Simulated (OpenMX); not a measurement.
## Energy of Fe along an even scaling of the cell

System: Fe (Im-3m, 1 atom in the cell).
Method: Kohn-Sham DFT of a periodic cell, PBE, OpenMX 2013 PBE set, spin-polarised (OpenMX 3.8.5).

The 7 runs differ only in the geometry, by an even scaling of the cell at fixed fractional positions. The structure derives from an entry of the Crystallography Open Database.

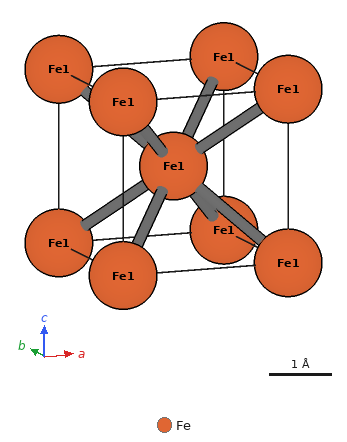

Figure 1. The structure of run 4 (ball-and-stick view of the cell 2 times as large as that of the calculation, set on its symmetry axes, seen slightly off an axis; atoms are numbered from 1 in the order of the input).

## Input of run 4
```
System.CurrrentDirectory             ./
System.Name                          Fe
DATA.PATH                            ./DFT_DATA13
level.of.stdout                      1
level.of.fileout                     0
Species.Number                       1
<Definition.of.Atomic.Species
  Fe  Fe6.0H-s3p2d1          Fe_PBE13H
Definition.of.Atomic.Species>

Atoms.Number                         1
Atoms.SpeciesAndCoordinates.Unit     FRAC
<Atoms.SpeciesAndCoordinates
    1  Fe    0.0000000000    0.0000000000    0.0000000000   9.500  6.500
Atoms.SpeciesAndCoordinates>

Atoms.UnitVectors.Unit               Ang
<Atoms.UnitVectors
    -1.4430000000    1.4430000000    1.4430000000
     1.4430000000   -1.4430000000    1.4430000000
     1.4430000000    1.4430000000   -1.4430000000
Atoms.UnitVectors>

scf.XcType                           GGA-PBE
scf.SpinPolarization                 on
scf.ElectronicTemperature            580.226
scf.energycutoff                     350.0
scf.maxIter                          160
scf.EigenvalueSolver                 band
scf.Kgrid                            13 13 13
scf.Mixing.Type                      rmm-diisk
scf.Init.Mixing.Weight               0.01
scf.Min.Mixing.Weight                0.001
scf.Max.Mixing.Weight                0.2
scf.Mixing.History                   40
scf.Mixing.StartPulay                15
scf.criterion                        1.0e-8
scf.stress.tensor                    on
MD.Type                              nomd
```

Command:
```bash
openmx Fe.dat -nt 1 > Fe.std
```

Run 6 has the same physical settings and fractional positions; its lattice vectors (Å) are:
```
  -1.461989    1.461989    1.461989
   1.461989   -1.461989    1.461989
   1.461989    1.461989   -1.461989
```

## Results, with one run withheld

| run | volume per atom (Å³) | free energy per atom, from the lowest run given (meV) |
| --- | --- | --- |
| 1 | 11.298 | 4.53 |
| 2 | 11.538 | 0.00 |
| 3 | 11.778 | 1.76 |
| 4 | 12.019 | 8.13 |
| 5 | 12.259 | 18.69 |
| 6 | 12.499 | ? |
| 7 | 12.740 | 47.83 |

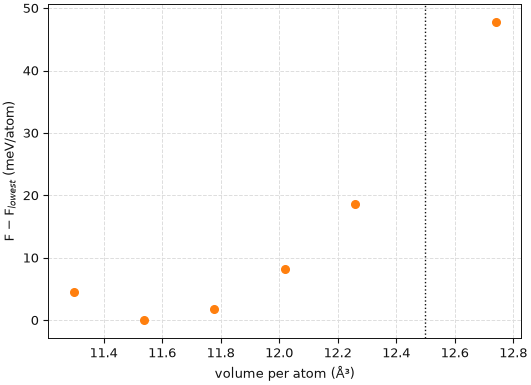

Figure 2. Free energy per atom of the runs given; the dotted line marks run 6.

Estimate the energy of run 6 from the others.

A cubic polynomial in V^(−2/3) (the Birch–Murnaghan form), fitted to the 6 runs given, misses them by at most 0.10 meV per atom. With x = V^(−2/3) − 0.19160 Å⁻², it reads F = 5.108 − 2733.1 x + 3.3931e+05 x² + 5.5232e+06 x³ (meV per atom). At run 6 it gives 32.07 meV per atom, and the run itself gives 32.64. The fit has its minimum at 11.587 Å³ per atom, where V d²F/dV² gives 188 GPa: the bulk modulus at this level, since symmetry fixes the shape and the positions. So low a polynomial doesn't follow these energies more closely.

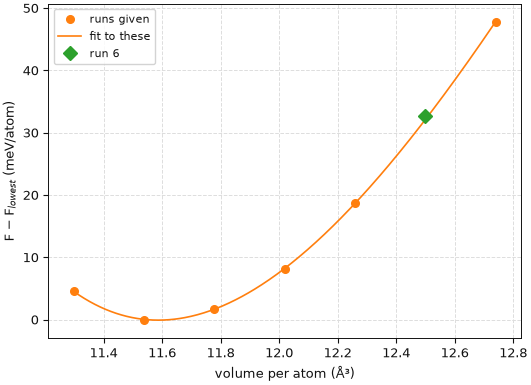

Figure 3. The fit and the withheld run.

## Some lines of the output (run 6)
```
[...]
  Cell_Volume =     84.350727230885 (Bohr^3)
        Total energy (Hartree) at MD = 1
   kloop=0
   kloop=1
   kloop=1098
```

Notes: With a small basis of atomic orbitals these values can differ much from converged plane-wave results.

Cost: 7 timed runs behind this (PBE single point) took 57 to 79 s of wall time each (median 68 s), on one thread of Arm Neoverse V1. The hosts were shared, so the times are rough.
